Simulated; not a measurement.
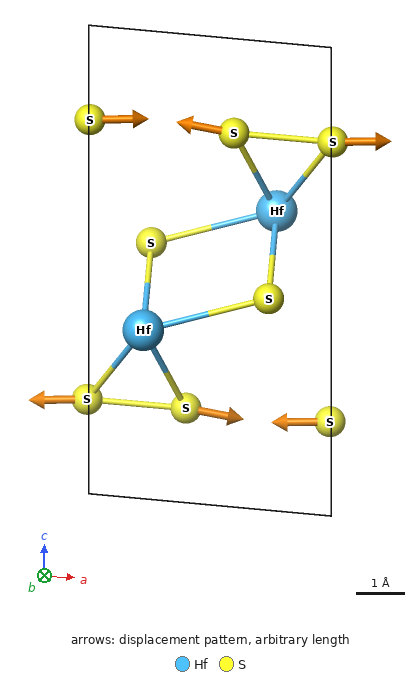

One vibrational mode of a crystal of HfS$_{3}$ at the zone centre. Displacements are drawn as orange arrows; their common scale and sign are arbitrary. A ball-and-stick model of the cell of the calculation, seen along the b axis.

All numbers below come from DFT PBE, scalar-relativistic, plane waves, PAW. Set-up: plane-wave cutoff 420 eV; k-point mesh 6 × 8 × 4; occupations fixed; no spin polarisation.

Frequencies are those without the non-analytic (LO–TO) term.

**Describe the mode and give its frequency.**

This is the A_g mode at 510 cm⁻¹, the highest optical level, Raman-active by symmetry. The Hf atoms hardly move; atoms of one kind move against one another, with no net shift of their sublattice; of the bonds it mainly stretches S–S, all in phase; the kinetic energy is shared as S 99 %, Hf 1 %.

Run time: the PBE phonon run behind this took 41 min (wall time) on one thread of AMD EPYC 9R45 (Zen 5), with a peak memory of 2.1 GiB. The host was shared, and the program was a development build.
